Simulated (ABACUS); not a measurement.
# CsBr: band-structure run (part 1 of 2)

The run: band-structure run of CsBr (2 atoms in the cell). Method and program: Kohn-Sham DFT of a periodic cell, PBEsol, SG15 ONCV 1.2 PBE, no spin polarisation (ABACUS 3.10.1).

The structure derives from a Materials Project entry.

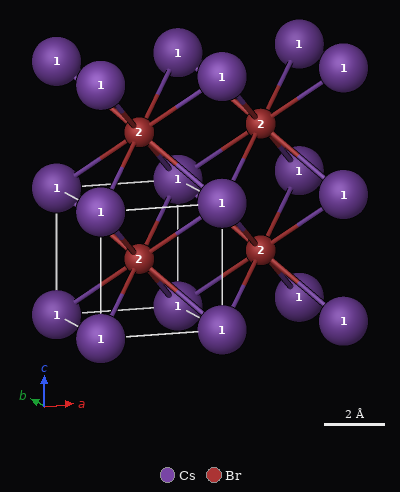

Figure 1. The input geometry (ball-and-stick view of the cell of the calculation, repeated 2 × 1 × 2, seen slightly off an axis; atoms are numbered from 1 in the order of the input).

### Input file
```
INPUT_PARAMETERS
suffix              CsBr
calculation         scf
basis_type          pw
pseudo_dir          ./
symmetry            1
dft_functional      pbesol
ecutwfc             60
pseudo_rcut         10
nspin               1
nbands              18
ks_solver           dav
smearing_method     fd
smearing_sigma      0.00367493
scf_thr             1e-08
scf_nmax            100
mixing_type         broyden
mixing_beta         0.7
cal_force           1
cal_stress          1
out_chg             1
kpar                4
```

### File STRU
```
ATOMIC_SPECIES
Cs 132.9055 Cs_ONCV_PBE-1.2.upf
Br 79.9040 Br_ONCV_PBE-1.2.upf

LATTICE_CONSTANT
8.1742413144

LATTICE_VECTORS
1.0000000000 0.0000000000 0.0000000000
0.0000000000 1.0000000000 0.0000000000
0.0000000000 0.0000000000 1.0000000000

ATOMIC_POSITIONS
Cartesian

Cs
0.0
1
0.0000000000 0.0000000000 0.0000000000 1 1 1

Br
0.0
1
0.5000000000 0.5000000000 0.5000000000 1 1 1
```

### File KPT
```
K_POINTS
0
Gamma
5 5 5 0 0 0
```

Machine: 4 threads of Intel Xeon (Sapphire Rapids), 16 GiB of memory available, shared host.

Command:
```bash
OMP_NUM_THREADS=1 mpirun -np 4 abacus > log
```

### Log
```
ABACUS v3.10.1

               Atomic-orbital Based Ab-initio Computation at UStc

 ------------------------------------------------------------------------------------

 READING GENERAL INFORMATION
                           global_out_dir = OUT.CsBr/
                           global_in_card = INPUT
                               pseudo_dir = ./
                              orbital_dir =
                                    DSIZE = 4
                                    GSIZE = 1

 READING UNITCELL INFORMATION
                                    ntype = 2
                  lattice constant (Bohr) = 8.17424
              lattice constant (Angstrom) = 4.32562

 READING ATOM TYPE 1
                               atom label = Cs
                      L=0, number of zeta = 1
                      L=1, number of zeta = 1
                      L=2, number of zeta = 1
             number of atom for this type = 1

 READING ATOM TYPE 2
                               atom label = Br
                      L=0, number of zeta = 1
                      L=1, number of zeta = 1
                      L=2, number of zeta = 1
             number of atom for this type = 1

                        TOTAL ATOM NUMBER = 2
CARTESIAN COORDINATES ( UNIT =       8.174241314400 Bohr ).
    atom                   x                   y                   z     mag                  vx                  vy                  vz
tauc_Cs1            0.0000000000        0.0000000000        0.0000000000  0.0000        0.0000000000        0.0000000000        0.0000000000
tauc_Br1            0.5000000000        0.5000000000        0.5000000000  0.0000        0.0000000000        0.0000000000        0.0000000000

                          Volume (Bohr^3) = 546.188
                             Volume (A^3) = 80.9367

 Lattice vectors: (Cartesian coordinate: in unit of a_0)
                   +1                  +0                  +0
                   +0                  +1                  +0
                   +0                  +0                  +1
 Reciprocal vectors: (Cartesian coordinate: in unit of 2 pi/a_0)
                   +1                  -0                  +0
                   -0                  +1                  -0
                   +0                  -0                  +1
 The esolver type has been set to : ksdft_pw

                PAO radial cut off (Bohr) = 10

 Read in pseudopotential file is Cs_ONCV_PBE-1.2.upf
                     pseudopotential type = NC
          exchange-correlation functional = PBE
                 nonlocal core correction = 0
                        valence electrons = 9
                                     lmax = 2
                           number of zeta = 0
                     number of projectors = 6
                           L of projector = 0
                           L of projector = 0
                           L of projector = 1
                           L of projector = 1
                           L of projector = 2
                           L of projector = 2
 XC functional updated to : pbesol
          exchange-correlation functional = PBESOL
                PAO radial cut off (Bohr) = 10

 Read in pseudopotential file is Br_ONCV_PBE-1.2.upf
                     pseudopotential type = NC
          exchange-correlation functional = PBE
                 nonlocal core correction = 0
                        valence electrons = 7
                                     lmax = 2
                           number of zeta = 0
                     number of projectors = 6
                           L of projector = 0
                           L of projector = 0
                           L of projector = 1
                           L of projector = 1
                           L of projector = 2
                           L of projector = 2
 XC functional updated to : pbesol
          exchange-correlation functional = PBESOL
     initial pseudo atomic orbital number = 0

 SETUP THE ELECTRONS NUMBER
            electron number of element Cs = 9
      total electron number of element Cs = 9
            electron number of element Br = 7
      total electron number of element Br = 7
            AUTOSET number of electrons:  = 16
                           occupied bands = 8
                                   NBANDS = 18
                                   NLOCAL = 18

%%%%%%%%%%%%%%%%%%%%%%%%%%%%%%%%%%%%%%%%%%%%%%%%%%%%%%%%%%%%%%%%%%%%%%%%%%%%%%%%%%%%%%%%%%%%%%%%%%%%%%%%%%
 Warning: the number of valence electrons in pseudopotential > 1 for Cs: [Xe] 6s1
 Pseudopotentials with additional electrons can yield (more) accurate outcomes, but may be less efficient.
 If you're confident that your chosen pseudopotential is appropriate, you can safely ignore this warning.
%%%%%%%%%%%%%%%%%%%%%%%%%%%%%%%%%%%%%%%%%%%%%%%%%%%%%%%%%%%%%%%%%%%%%%%%%%%%%%%%%%%%%%%%%%%%%%%%%%%%%%%%%%

 SETUP THE PLANE WAVE BASIS
 energy cutoff for charge/potential (unit:Ry) = 240
            fft grid for charge/potential = [ 45, 45, 45 ]
                        fft grid division = [ 1, 1, 1 ]
        big fft grid for charge/potential = [ 45, 45, 45 ]
                                     nbxx = 91125
                                     nrxx = 91125

 SETUP PLANE WAVES FOR CHARGE/POTENTIAL
                    number of plane waves = 34457
                         number of sticks = 1281

 PARALLEL PW FOR CHARGE/POTENTIAL
     PROC   COLUMNS(POT)             PW
        1           1281          34457
 --------------- sum -------------------
        1           1281          34457
                            number of |g| = 342
                                  max |g| = 406
                                  min |g| = 0

----------- Double Check Mixing Parameters Begin ------------
mixing_type: broyden
mixing_beta: 0.7
mixing_gg0: 1
mixing_gg0_min: 0.1
mixing_ndim: 8
----------- Double Check Mixing Parameters End ------------

 LATTICE VECTORS: (CARTESIAN COORDINATE: IN UNIT OF A0)
                   +1                  +0                  +0
                   +0                  +1                  +0
                   +0                  +0                  +1
                       right hand lattice = 1
                                   NORM_A = 1
                                   NORM_B = 1
                                   NORM_C = 1
                           ALPHA (DEGREE) = 90
                           BETA  (DEGREE) = 90
                           GAMMA (DEGREE) = 90

 The lattice vectors have been changed (STRU_SIMPLE.cif)

(for optimal symmetric configuration:)
                             BRAVAIS TYPE = 1
                     BRAVAIS LATTICE NAME = 01. Cubic P (simple)
                                    ibrav = 1
                                    IBRAV = 1
                                  BRAVAIS = SIMPLE CUBIC
                       LATTICE CONSTANT A = 1
Original cell was already a primitive cell.
                        ROTATION MATRICES = 48
              PURE POINT GROUP OPERATIONS = 48
                   SPACE GROUP OPERATIONS = 48
                              POINT GROUP = O_h
               POINT GROUP IN SPACE GROUP = O_h

 SETUP K-POINTS
                                    nspin = 1
                   Input type of k points = Monkhorst-Pack(Gamma)
                                   nkstot = 125
                       right hand lattice = 1
(for reciprocal lattice: )
                             BRAVAIS TYPE = 1
                     BRAVAIS LATTICE NAME = 01. Cubic P (simple)
                                    ibrav = 1
                       right hand lattice = 1
(for k-lattice: )
                             BRAVAIS TYPE = 1
                     BRAVAIS LATTICE NAME = 01. Cubic P (simple)
                                    ibrav = 1
                       right hand lattice = 1
                        ROTATION MATRICES = 48
                               nkstot_ibz = 10
K-POINTS REDUCTION ACCORDING TO SYMMETRY
     IBZ    DIRECT_X    DIRECT_Y    DIRECT_Z  WEIGHT  ibz2bz
       1  0.00000000  0.00000000  0.00000000  0.0080       0
       2  0.20000000  0.00000000  0.00000000  0.0480       1
       3  0.40000000  0.00000000  0.00000000  0.0480       2
       4  0.20000000  0.20000000  0.00000000  0.0960       6
       5  0.40000000  0.20000000  0.00000000  0.1920       7
       6  0.40000000  0.40000000  0.00000000  0.0960      12
       7  0.20000000  0.20000000  0.20000000  0.0640      31
       8  0.40000000  0.20000000  0.20000000  0.1920      32
       9  0.40000000  0.40000000  0.20000000  0.1920      37
      10  0.40000000  0.40000000  0.40000000  0.0640      62

                               nkstot now = 10
[... K-POINTS DIRECT COORDINATES: 10 rows ...]

           k-point number in this process = 3
       minimum distributed K point number = 2
[... stars of the k points ...]

[... K-POINTS CARTESIAN COORDINATES: 3 rows ...]

[... K-POINTS DIRECT COORDINATES: 3 rows ...]

 SETUP PLANE WAVES FOR WAVE FUNCTIONS
     energy cutoff for wavefunc (unit:Ry) = 60
              fft grid for wave functions = [ 45, 45, 45 ]
                    number of plane waves = 4801
                         number of sticks = 349

 PARALLEL PW FOR WAVE FUNCTIONS
     PROC   COLUMNS(POT)             PW
        1            349           4801
 --------------- sum -------------------
        1            349           4801

 SETUP NONLOCAL PSEUDOPOTENTIALS IN PLANE WAVE BASIS
 Cs non-local projectors:
 projector 1 L=0
 projector 2 L=0
 projector 3 L=1
 projector 4 L=1
 projector 5 L=2
 projector 6 L=2
 Br non-local projectors:
 projector 1 L=0
 projector 2 L=0
 projector 3 L=1
 projector 4 L=1
 projector 5 L=2
 projector 6 L=2
      TOTAL NUMBER OF NONLOCAL PROJECTORS = 36

 Init Non-Local PseudoPotential table :
 Init Non-Local-Pseudopotential done.

                                     npwx = 4337

 -------------------------------------------
 SELF-CONSISTENT
 -------------------------------------------
                                 init_chg = atomic

 PW ALGORITHM --------------- ION=   1  ELEC=   1--------------------------------

 Density error is 0.189338674624
                          Error Threshold = 0.01
----------------------------------------------------------
     Energy           Rydberg                 eV
```
